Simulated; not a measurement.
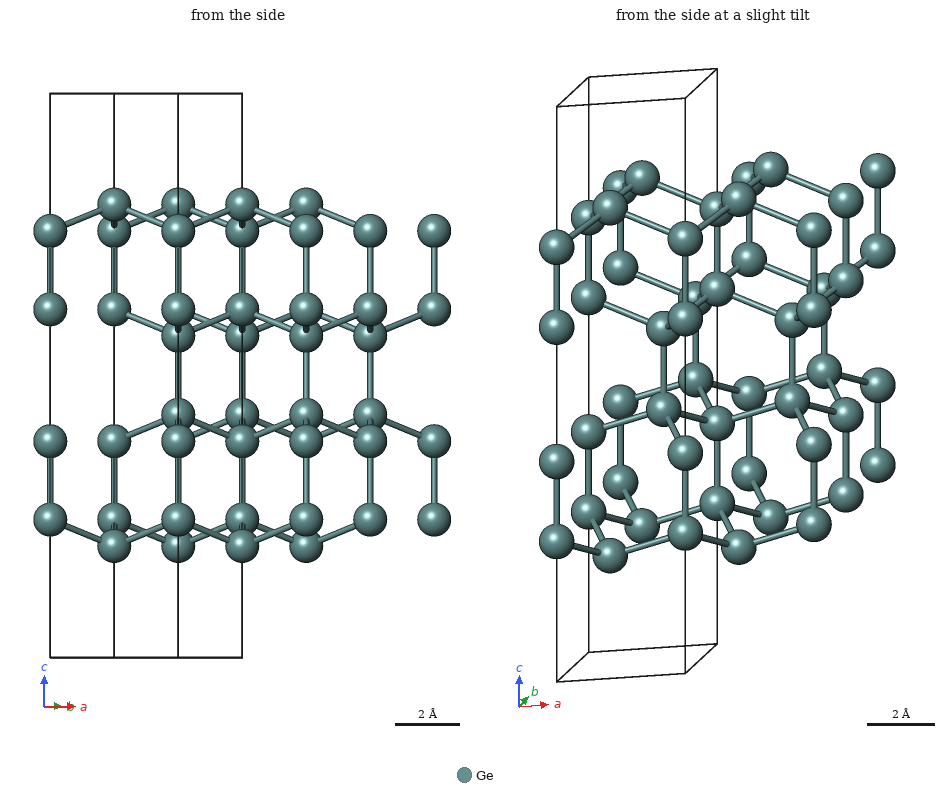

A ball-and-stick picture of a periodic slab, seen from the side and from the side at a slight tilt. The surface normal points up in side views; the box is the simulation cell. 2×2 cells are drawn in the plane, with atoms at the edges repeated.

The cell holds 8 Ge.

**What is the thickness of the slab?**

About 11 Å from the lowest to the highest atom, with about 7 Å of vacuum to the next image.

**How are the atomic planes stacked?**

Eight planes: Ge / Ge / Ge / Ge / Ge / Ge / Ge / Ge.

The structure was taken from a structure listed in the Materials Project. The crystal was then opened or pressed together across a cut. The program was used for an electronic-structure calculation on it.

Cost: the r2SCAN single point behind this (8 atoms in its input) needed 40 s on 2 threads of virtual AMD Turin (Zen 5), with a peak memory of 1.1 GiB. The host was shared, so the time is rough. The program was a development build.
